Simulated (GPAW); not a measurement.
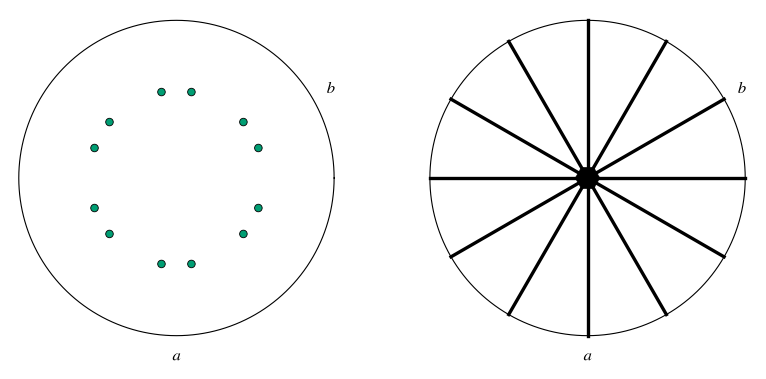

Stereographic projection: filled dots lie in the upper hemisphere, open rings in the lower; heavy lines are mirror planes (a heavy rim: a mirror in the plane of the page); lens, triangle, square and hexagon are 2-, 3-, 4- and 6-fold axes, a lens in an open square is −4, a triangle in an open hexagon −6; thin dashed diameters join the ends of axes that lie in the page; a small open circle marks inversion. The c axis points at the viewer. Left: one general form; right: the symmetry elements. Computed from the symmetry operations of a computed or model structure of composition GaAs.

Which point group is this?

6mm (C6v), order 12, hexagonal system: one sixfold axis, six mirror planes.

Can such a crystal be piezoelectric, pyroelectric or chiral?

It is not centrosymmetric; polar, so pyroelectricity and piezoelectricity are allowed; it is not chiral.

Timing: the PBE single point behind this (4 atoms in its input) took 37 s of wall time on one thread of Arm Neoverse V1. The host was shared, so the time is rough.
